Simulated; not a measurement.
# Mg₃ZnO₄: band-structure calculation

- system: Mg₃ZnO₄ (8 atoms in the cell)
- method: DFT, r2SCAN, plane waves, PAW, no spin polarisation

The structure derives from a Materials Project entry. The geometry comes from this level: r2SCAN.

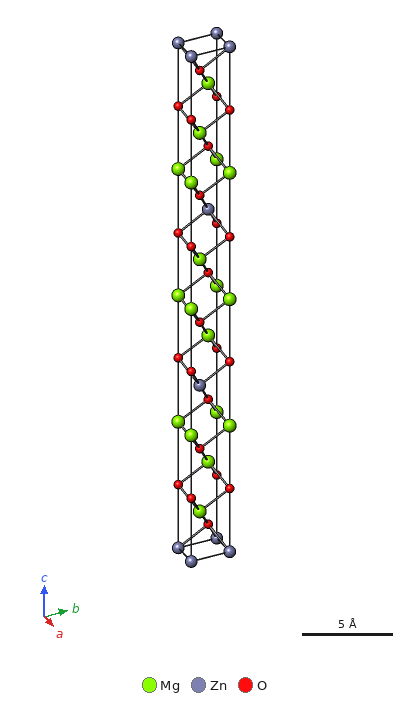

Fig. 1: The structure (ball-and-stick view of the cell 3 times as large as that of the calculation, set on its symmetry axes, seen slightly off an axis). An atom can appear more than once, as a periodic image. Near neighbours in the periodic cell (some may lie outside the picture): Mg has 6 O at 2.09 to 2.11 Å; Zn has 6 O at 2.13 Å; O has 6 Mg at 2.11 Å; O has 3 Mg at 2.09 Å and 3 Zn at 2.13 Å.

## Results in brief

- outcome: converged
- space group (tolerance 0.01 Å): R-3m (166)
- electrons treated: 66
- free energy: −11389.7261 eV
- Fermi energy: 8.447 eV
- gap on the k-point mesh: 4.12 eV
- pressure: 0.02 GPa
- largest force (length of the vector): under 0.001 eV/Å
- hardware: 4 threads of AMD EPYC (Zen 3), 189 GiB of memory available, shared host
- wall time: 27 s (CPU time 90 s)
- peak memory: 0.79 GiB

## Input file
```yaml
crystal:
  lattice:
    - [1.4932348128, 0.8621195211, 9.7354136496]
    - [-1.4932348128, 0.8621195211, 9.7354136496]
    - [0.0, -1.7242390422, 9.7354136496]
  atoms:
    - { symbol: Mg, position: [0.7503125649, 0.7503125649, 0.7503125649] }
    - { symbol: Mg, position: [0.5, 0.5, 0.5] }
    - { symbol: Mg, position: [0.2496874351, 0.2496874351, 0.2496874351] }
    - { symbol: Zn, position: [0.0, 0.0, 0.0] }
    - { symbol: O, position: [0.8748201009, 0.8748201009, 0.8748201009] }
    - { symbol: O, position: [0.623656285, 0.623656285, 0.623656285] }
    - { symbol: O, position: [0.376343715, 0.376343715, 0.376343715] }
    - { symbol: O, position: [0.1251798991, 0.1251798991, 0.1251798991] }
kpoints:
  mp_grid: { grid: [10, 10, 10] }
  band_path:
    path:
      - [0.0, 0.0, 0.0]
      - [0.5, 0.5, 0.5]
      - [0.8281053417, 0.1718946583, 0.5]
      - [0.5, -0.1718946583, 0.1718946583]
      - [0.5, 0.0, 0.0]
      - [0.3359473291, -0.3359473291, 0.0]
      - [0.6640526709, 0.0, 0.3359473291]
      - [0.5, 0.0, 0.5]
    npoints: 1
hamiltonian:
  xc: r2scan
scf:
  occupations: { method: fixed }
  n_extra_bands: 6
output:
  forces: true
  stress: true
  eigenvalues: true
```

Command:
```bash
dft run input.yaml --threads 4 --pin off --max-ram 6451MiB --backend cpu --events-out ev --progress --plain --runs-dir out
```

## Output
```
basis.fft_grid_basis auto: the FFT boxes are laid along the combinations [[1, 0, -1], [0, 1, -1], [0, 0, 1]] of the cell's own vectors, 2.986, 2.986 and 9.887 Å long. The dense box has 24×24×75 points. Along the cell's own vectors, as sized, it would have 75×75×75, 9.77 times as many. Of the 12 symmetry operations that the crystal satisfies within crystal.symmetry.tolerance (time reversal apart; of a slab, those that keep its plane) the dense box along the cell's own vectors carries 12, and the one as laid loses 8 of those. basis.fft_grid_basis: typed keeps the cell's own vectors: state it where this run's energies or levels are differenced outside the engine with another run's, or held beside a run that keeps those vectors.
scf.n_extra_bands = 6 over 33 filled bands (N_el = 66.0): the run solves 39 bands
Engine: dft, x86_64-unknown-linux-gnu
Pseudopotentials: kind: paw
Pseudopotential: Mg, paw, valence charge 10, recommended cutoff 500 eV (meta_gga), Mg.paw
Pseudopotential: Zn, paw, valence charge 12, recommended cutoff 500 eV (meta_gga), Zn.paw
Pseudopotential: O, paw, valence charge 6, recommended cutoff 500 eV (meta_gga), O.paw
Functional definition: r2SCAN
  parameter k0 = 0.174
  parameter k1 = 0.065
  parameter a1 = 4.9479
  exchange = r2scan_x(k0 = k0, k1 = k1, a1 = a1)
  correlation = r2scan_c
Crystal: 8 atoms, lattice volume = 75.197 Å³
Basis set: ecut = 500 eV, 1973 PW (Γ), FFT grids on a1−a3, a2−a3, a3, exchange–correlation on 96×96×300 points (64 copies of the dense FFT grid, shifted against one another)
Bands: 39, of which v1, the nominal top of the filled ones, is band 33 counted from 1 (32 counted from 0)
Symmetry: 12 space group operations
Space group: R-3m (ITA 166), of the structure as read, at distance tolerance 4.2e-5 Å
k-points: 116 of 1000
Non-local potential: Mg, projectors of the file, l = 0: 3, l = 1: 2, l = 2: 1
Non-local potential: Zn, projectors of the file, l = 0: 2, l = 1: 2, l = 2: 3, l = 3: 1
Non-local potential: O, projectors of the file, l = 0: 2, l = 1: 2, l = 2: 1
PAW form: soft (Blöchl's): semilocal exchange-correlation on the pseudo side does not see the compensation charge
PAW frozen core: Mg, regenerated for the run's functional (the file was generated under x = pbe(κ = 0.804, μ = 0.2195149727645171), c = pbe(β = 0.06672455060314922))
PAW frozen core: Zn, regenerated for the run's functional (the file was generated under x = pbe(κ = 0.804, μ = 0.2195149727645171), c = pbe(β = 0.06672455060314922))
PAW frozen core: O, regenerated for the run's functional (the file was generated under x = pbe(κ = 0.804, μ = 0.2195149727645171), c = pbe(β = 0.06672455060314922))
PAW one-centre angular grid: Mg, 302 points (default); XC on 224 Gauss nodes
PAW one-centre angular grid: Zn, 590 points (default); XC on 261 of its mesh's 2673 points in the sphere
PAW one-centre angular grid: O, 302 points (default); XC on 160 Gauss nodes
Initial density: superposition of atomic densities (neutral atoms: chi_scale 0, normalization atom), corrected by the library's trained network
Initial wavefunctions: pseudopotential atomic-orbital guess
Functional: x = r2scan, c = r2scan; τ floored in thin density (d = 2e-4 eV/Å³)
SCF iter   1: F=—  HF=-11389.467477 eV  |F-HF|=—  |Δ(HF+E_count)|=         —  Δρ=1.39e-2  dr2=7.61e-2  dr2_τ=2.61e-1  ethr=1.77e-3  ⟨swp⟩=5.0  Hψ=16130  notcnv=0  defer=451
preconditioner: auto → Resta (q_TF=auto, 2.670 Å⁻¹)  ε∞=4.1  [insulator: Δε(μ)=4.104 eV  Ē_g=15.723 eV  n_scr=32 (ndim 8)  ℏωp=27.8 eV  f_vac=0.000  ε∞_Penn≈4.1]
SCF iter   2: F=—  HF=-11389.729109 eV  |F-HF|=—  |Δ(HF+E_count)|=   2.62e-1  Δρ=5.69e-3  dr2=1.87e-2  dr2_τ=8.42e-4  ethr=1.15e-4  ⟨swp⟩=2.5  Hψ=9268  notcnv=0  defer=452
SCF iter   3: F=—  HF=-11389.726879 eV  |F-HF|=—  |Δ(HF+E_count)|=   2.23e-3  Δρ=3.75e-3  dr2=4.82e-3  dr2_τ=4.25e-4  ethr=2.84e-5  ⟨swp⟩=2.0  Hψ=6533  notcnv=0  defer=464
SCF iter   4: F=—  HF=-11389.726111 eV  |F-HF|=—  |Δ(HF+E_count)|=   7.68e-4  Δρ=7.41e-4  dr2=2.27e-4  dr2_τ=3.62e-5  ethr=7.30e-6  ⟨swp⟩=2.0  Hψ=7101  notcnv=0  defer=464
SCF iter   5: F=—  HF=-11389.726124 eV  |F-HF|=—  |Δ(HF+E_count)|=   1.29e-5  Δρ=1.68e-4  dr2=1.82e-5  dr2_τ=1.44e-6  ethr=3.43e-7  ⟨swp⟩=2.3  Hψ=6375  notcnv=0  defer=389
SCF iter   6: F=—  HF=-11389.726131 eV  |F-HF|=—  |Δ(HF+E_count)|=   7.39e-6  Δρ=1.16e-4  dr2=5.97e-6  dr2_τ=9.52e-7  ethr=2.76e-8  ⟨swp⟩=2.0  Hψ=7087  notcnv=0  defer=212
SCF iter   7: F=-11389.726130 eV  HF=-11389.726130 eV  |F-HF|=1.01e-7  |Δ(HF+E_count)|=   1.52e-6  Δρ=1.37e-5  dr2=9.98e-8  dr2_τ=7.32e-9  ethr=1.52e-10  ⟨swp⟩=10.3  Hψ=27118  notcnv=0
SCF 1 converged in 7 iterations: F = -11389.726130 eV  dr2 = 9.98e-8
  greatest PAW one-centre occupation: 1.000 electrons in one spin orbital (limit 2), on the Mg atom at site 2 (counted from 0), in its partial waves of l = 0
```

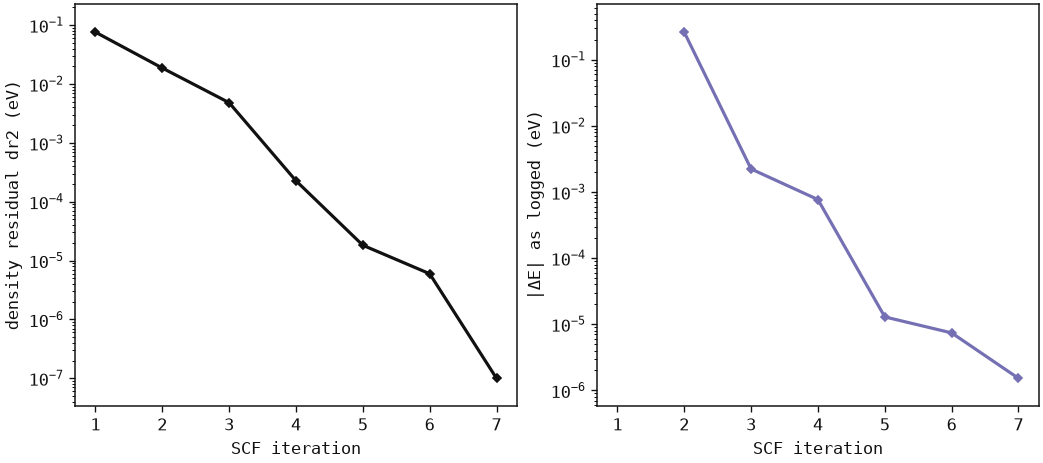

Fig. 2: Convergence of the self-consistent field: density residual dr2 and size of the energy change against the SCF iteration. The residual falls at every step.

```
NSCF: frozen V_eff on 8 k-points
SCF converged after 7 iterations
Free energy (F): -11389.726130 eV
Harris-Foulkes:  -11389.726130 eV  (|F-HF|=1.01e-7)
Internal energy: -11389.726130 eV  (E = F + TS)
E sigma→0 (E₀):  -11389.726130 eV
Fermi energy:    8.446931 eV
--- Per-component energies (eV) ---
  E_band       = -861.479376
  E_kinetic    = 1077.641312
  E_local      = -6547.742090  (includes V_loc(G=0)·N_el)
  E_nonlocal   = 1101.307945
  E_hartree    = 2386.088414
  E_xc         = -506.412064
  E_vxc        = -605.102637  (∫ρ·V_xc dr)
  E_paw        = -3385.178790  (= ΣΔE_a)
  E_vpaw       = -698.086668  (= ΣTr[D̂ρ^β])
  E_aug_tail   = 0.003962  (compensation charges beyond the density's cutoff)
  E_vtau       = 38.316620  (kinetic-family band-sum trace: ∫τ·v_τ [+ j·A + Jᵃ·Aᵃ] dr)
  E_ewald      = -5515.045812
  E_core_change = -0.389007  (= ΣΔE_core)
  E_smearing   = -0.000000  (= −TS)
  E_closure    = 0.000000  (closes the sum)
  Σ components = -11389.726130   (vs F -11389.726130, Δ=0.00e0)
--- Forces (eV/Å), atoms counted from 1 ---
  atom   1  Mg     0.00000000    -0.00000000     0.00002946
  atom   2  Mg     0.00000000     0.00000000     0.00000000
  atom   3  Mg     0.00000000     0.00000000    -0.00002946
  atom   4  Zn    -0.00000000     0.00000000     0.00000000
  atom   5  O     -0.00000000    -0.00000000     0.00002126
  atom   6  O      0.00000000    -0.00000000    -0.00000416
  atom   7  O      0.00000000     0.00000000     0.00000416
  atom   8  O     -0.00000000     0.00000000    -0.00002126
  max |Σ_I F_I| component: 3.61e-20 eV/Å
--- Stress (GPa, compression-positive) ---
        0.018337       0.000000       0.000000
        0.000000       0.018337      -0.000000
        0.000000      -0.000000       0.015683
  P = ⅓ Tr σ = 0.0175 GPa (0.175 kbar)
--- Band table (eV; the first three rows and the last of 116) ---
  k-point 0: bands = ["-66.8720", "-66.8718", "-66.8381", "-32.0179", "-32.0003", "-31.9592", "-31.9592", "-31.9590", "-31.9590", "-31.9488", "-31.9248", "-31.9248", "-10.3078", "-9.7056", "-9.6204", "-8.9241", "2.5056", "3.6027", "3.6027", "4.3080", "4.3080", "4.3768", "5.3386", "5.5192", "7.5236", "7.5236", "7.5244", "7.5244", "7.9526", "7.9863", "7.9863", "8.4238", "8.4238", "12.5661", "15.4232", "15.5504", "16.6138", "21.3500", "21.7196"]
  k-point 1: bands = ["-66.8715", "-66.8713", "-66.8377", "-32.0156", "-31.9994", "-31.9662", "-31.9651", "-31.9607", "-31.9603", "-31.9474", "-31.9303", "-31.9260", "-10.2115", "-9.6483", "-9.5396", "-8.8925", "2.6417", "3.5016", "3.6369", "4.2508", "4.2831", "4.4410", "5.2985", "5.5009", "7.2151", "7.3115", "7.4478", "7.4540", "7.4619", "7.7122", "7.9181", "8.2631", "8.3701", "13.1208", "15.7612", "16.0709", "17.0768", "21.2665", "21.4951"]
  k-point 2: bands = ["-66.8701", "-66.8700", "-66.8364", "-32.0095", "-31.9977", "-31.9824", "-31.9805", "-31.9644", "-31.9637", "-31.9465", "-31.9439", "-31.9291", "-9.9458", "-9.4821", "-9.3337", "-8.8108", "2.9951", "3.3215", "3.7037", "3.9940", "4.2536", "4.6118", "4.9027", "5.5576", "6.2777", "6.6296", "6.7764", "7.2520", "7.2695", "7.2738", "7.7358", "8.1290", "8.2659", "14.2120", "16.5357", "17.1454", "18.1238", "20.7338", "20.8734"]
  k-point 115: bands = ["-66.8720", "-66.8718", "-66.8381", "-32.0180", "-32.0002", "-31.9592", "-31.9592", "-31.9590", "-31.9590", "-31.9488", "-31.9248", "-31.9248", "-10.2224", "-10.0087", "-9.2701", "-9.0580", "2.6341", "3.6027", "3.6027", "4.0271", "4.3080", "4.3080", "4.9488", "6.9301", "7.0341", "7.4061", "7.4061", "7.7633", "7.7633", "7.8419", "7.8419", "8.4469", "8.4469", "13.0530", "14.4637", "16.1237", "16.6329", "21.0406", "21.6815"]
```

## File bands.tsv
```
# k_distance	band_0	band_1	band_2	band_3	band_4	band_5	band_6	band_7	band_8	band_9	band_10	band_11	band_12	band_13	band_14	band_15	band_16	band_17	band_18	band_19	band_20	band_21	band_22	band_23	band_24	band_25	band_26	band_27	band_28	band_29	band_30	band_31	band_32	band_33	band_34	band_35	band_36	band_37	band_38
# fermi_ev = 8.446931
# lock_threshold_ev = 1e-6
# [0, 0, 0] at k_distance = 0.000000
# [0.5, 0.5, 0.5] at k_distance = 0.322697
# [0.8281053417, 0.1718946583, 0.5] at k_distance = 1.703288
# [0.5, -0.1718946583, 0.1718946583] at k_distance = 1.921768
# [0.5, 0, 0] at k_distance = 2.645061
# [0.3359473291, -0.3359473291, 0] at k_distance = 3.360057
# [0.6640526709, 0, 0.3359473291] at k_distance = 3.576030
# [0.5, 0, 0.5] at k_distance = 4.266326
# levels_relative_to = fermi_ev
# free_energy_ev = -11389.726130
# largest_residual_norms_ev = 1.535e-3 1.286e-3 1.598e-3 6.983e-4 5.956e-4 6.319e-4 6.704e-4 6.444e-4 7.326e-4 6.424e-4 7.753e-4 5.300e-4 2.597e-3 2.743e-3 3.221e-3 2.809e-3 1.058e-3 1.141e-3 1.885e-3 9.991e-4 1.182e-3 1.444e-3 1.366e-3 1.221e-3 1.402e-3 1.180e-3 1.442e-3 1.317e-3 1.740e-3 1.566e-3 1.680e-3 1.164e-3 1.486e-3 1.004e-3 1.216e-3 9.698e-4 4.098e-3 3.230e-3 1.875e-3
0.000000	-75.318969	-75.318685	-75.285067	-40.464857	-40.447209	-40.406162	-40.406162	-40.405910	-40.405910	-40.395687	-40.371755	-40.371755	-18.754770	-18.152537	-18.067304	-17.371000	-5.941363	-4.844241	-4.844241	-4.138975	-4.138975	-4.070097	-3.108303	-2.927741	-0.923370	-0.923370	-0.922534	-0.922534	-0.494295	-0.460611	-0.460611	-0.023105	-0.023105	4.119127	6.976300	7.103459	8.166849	12.903073	13.272717
0.322697	-75.318937	-75.318690	-75.285059	-40.464933	-40.447105	-40.406159	-40.406159	-40.405910	-40.405910	-40.395712	-40.371753	-40.371753	-18.669314	-18.455629	-17.717064	-17.504933	-5.812823	-4.844198	-4.844198	-4.419784	-4.138957	-4.138957	-3.498086	-1.516831	-1.412854	-1.040878	-1.040878	-0.683647	-0.683647	-0.605059	-0.605059	0.000000	0.000000	4.606079	6.016759	7.676786	8.185961	12.593650	13.234531
1.703288	-75.312859	-75.312859	-75.279504	-40.453654	-40.450851	-40.449945	-40.448280	-40.436893	-40.436389	-40.407887	-40.406621	-40.394136	-17.370675	-17.364765	-17.077029	-17.068626	-5.202500	-5.187208	-4.993095	-4.671274	-4.611225	-3.736053	-3.608352	-3.582666	-3.380083	-3.271209	-3.122394	-2.562168	-2.426962	-1.596785	-1.500130	-0.753136	-0.737088	8.801176	10.372998	10.413901	11.097685	11.200652	12.478678
1.921768	-75.312859	-75.312859	-75.279504	-40.453654	-40.450851	-40.449945	-40.448280	-40.436893	-40.436389	-40.407887	-40.406621	-40.394136	-17.370675	-17.364765	-17.077029	-17.068626	-5.202500	-5.187208	-4.993095	-4.671274	-4.611225	-3.736053	-3.608352	-3.582666	-3.380083	-3.271209	-3.122394	-2.562168	-2.426962	-1.596785	-1.500130	-0.753136	-0.737088	8.801176	10.372998	10.413901	11.097685	11.200652	12.478678
2.645061	-75.313528	-75.313500	-75.280116	-40.472951	-40.467807	-40.449005	-40.433673	-40.421105	-40.419651	-40.418986	-40.394162	-40.384211	-17.502789	-17.457895	-17.212695	-17.110712	-6.011821	-5.059997	-4.811138	-4.804204	-4.531232	-4.246124	-3.976458	-3.883022	-3.279542	-2.417868	-2.013443	-1.932445	-1.600018	-1.546966	-1.176880	-0.532406	-0.311179	7.796881	8.201494	9.273910	10.118667	11.221749	11.361584
3.360057	-75.312858	-75.312855	-75.279502	-40.453434	-40.450450	-40.450336	-40.448536	-40.436774	-40.436511	-40.407589	-40.406941	-40.394139	-17.368793	-17.366009	-17.074643	-17.070591	-5.193289	-5.189454	-5.001235	-4.663961	-4.618376	-3.707923	-3.659773	-3.562023	-3.370760	-3.291253	-3.094787	-2.588170	-2.417003	-1.607161	-1.495205	-0.761646	-0.725092	8.803672	10.381731	10.399164	11.110315	11.198704	12.482634
3.576030	-75.312858	-75.312855	-75.279502	-40.453434	-40.450450	-40.450336	-40.448536	-40.436774	-40.436511	-40.407589	-40.406941	-40.394139	-17.368793	-17.366009	-17.074643	-17.070591	-5.193289	-5.189454	-5.001235	-4.663961	-4.618376	-3.707923	-3.659773	-3.562023	-3.370760	-3.291253	-3.094787	-2.588170	-2.417003	-1.607161	-1.495205	-0.761646	-0.725092	8.803672	10.381731	10.399164	11.110315	11.198704	12.482634
4.266326	-75.313525	-75.313504	-75.280116	-40.472947	-40.467815	-40.449004	-40.433666	-40.421107	-40.419649	-40.418994	-40.394162	-40.384211	-17.504196	-17.455350	-17.216267	-17.108274	-6.040588	-5.032643	-4.811076	-4.726940	-4.518383	-4.276624	-4.060386	-3.883019	-3.173982	-2.516195	-1.963696	-1.860287	-1.842099	-1.500191	-1.258360	-0.337108	-0.298082	7.752493	7.836493	9.880212	10.047507	10.841422	12.146152
```

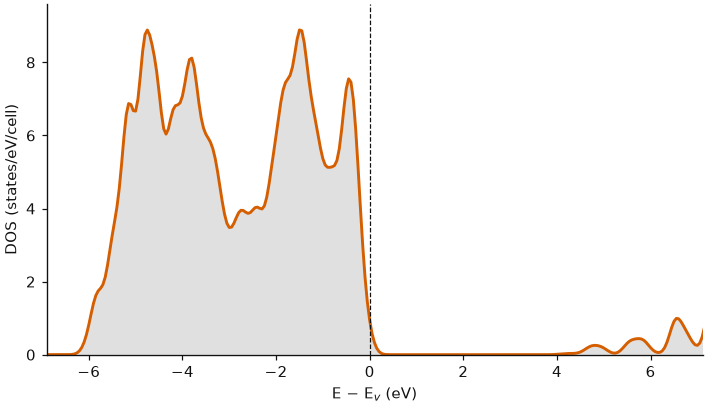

Fig. 3: Density of states (the curve is built from the levels of the k mesh with Gaussians 0.3 eV wide, which also blur the band edges), with energies from the valence-band top. There is a gap of 4.12 eV on the k-point mesh. Small ripples come from the finite k-point mesh.
